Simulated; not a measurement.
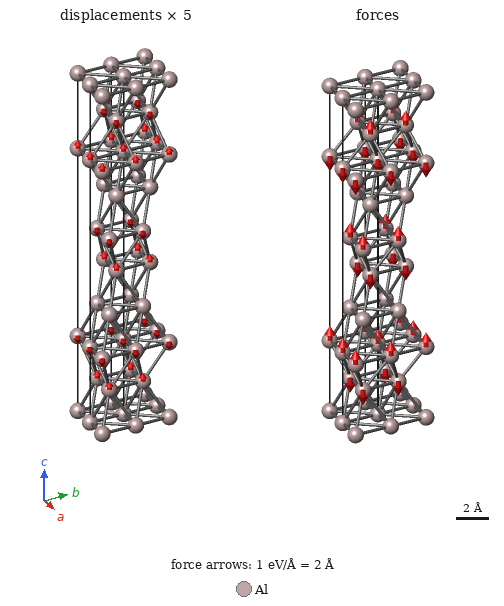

Left: a symmetric starting cell of Al (made from another compound by putting Al in place of In), with red arrows for the displacements applied to it (without the part that the change of the cell carries along). Right: the displaced structure with the computed forces. Besides, the cell is strained by −3.7 % along c and +5.3 % across it (volume +6.7 %). The picture is a ball-and-stick view of the conventional cell (3 times the calculation's cell), repeated 2 × 2 × 1 with one cell outlined, seen slightly off an axis. Lengths and directions refer to the drawn axes.

Method: DFT PBE, scalar-relativistic, plane waves, PAW. (plane-wave cutoff 420 eV; k-point mesh 15 × 15 × 15; occupations gaussian; smearing width 0.1 eV; no spin polarisation)

**How do the forces relate to the distortion?**

Atoms are displaced by 0.11 Å relative to the cell. No relaxation follows. The starting cell wasn't computed here and needn't be at equilibrium, so pressure and forces aren't due to the change alone. Near-neighbour distances before and after: Al–Al 3.046 → 2.855 to 3.203 Å. The space group stays R-3m (No. 166). The pressure is −9.6 GPa (not all of it need come from the change, since the unchanged cell can be under pressure at this level too). The principal stresses (compression positive) are −8.9 GPa along c and −10.0 GPa across it. The largest forces, 0.48 eV/Å, act on 2 Al atoms of the calculation's cell. The forces point straight back along the displacements (cosine −1.00).

The PBE single point behind this (3 atoms in its input) took 30 s of wall time on one thread (processor not recorded). The command was `dft run input.yaml --threads 1 --pin off --max-ram 1331MiB --backend cpu --events-out ev --progress --plain --runs-dir out`. The program was a development build.
